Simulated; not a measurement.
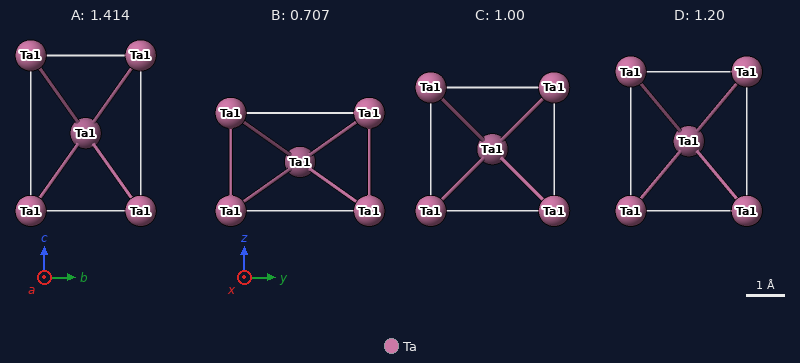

Energy scan for solid Ta (Im-3m), in which the ratio of the cell's length along z to its lengths across, counted as 1 for the reference, is changed at fixed volume (a tetragonal or Bain path), with the atoms kept at their fractional coordinates. x, y and z are the Cartesian axes of the input. Style: ball-and-stick. Shown: the conventional cell (2 times the calculation's cell), along the a axis. Lengths and directions refer to the drawn axes.

Level of theory: DFT LDA, scalar-relativistic, plane waves, PAW. Settings: plane-wave cutoff 420 eV; k-point mesh 22 × 22 × 22; occupations gaussian; smearing width 0.2 eV; no spin polarisation. Energies (free energies at the smearing named) are counted from the cell as listed in its source, which wasn't relaxed.

**Rank the frames from lowest to highest energy.**

Lowest first: C (the relative ratio 1.00, 0 meV/atom), D (the relative ratio 1.20, 123 meV/atom), A (the relative ratio 1.414, 270 meV/atom), B (the relative ratio 0.707, 373 meV/atom). Over the whole scan: of the computed points the lowest is at the relative ratio 1.00, 0 meV/atom. At the ends of the scan the energy is 373 meV/atom (0.707) and 270 meV/atom (1.414). The unrelaxed reference is under a pressure of −8.9 GPa. The distortion takes the space group from Im-3m to I4/mmm, except for Fm-3m at 1.414. At the relative ratio 1.414 the cell of the drawing goes a 3.303 → 2.942 Å, b 3.303 → 2.942 Å, c 3.303 → 4.161 Å.

Cost: 5 of the runs behind this (LDA single point) took 5.4 to 17 s of wall time each (median 15 s), on one thread of Arm Neoverse N1. Launch command: `dft run input.yaml --threads 1 --pin off --max-ram 1536MiB --backend cpu --events-out ev --progress --plain --runs-dir out`. The hosts were shared, and the program was a development build.
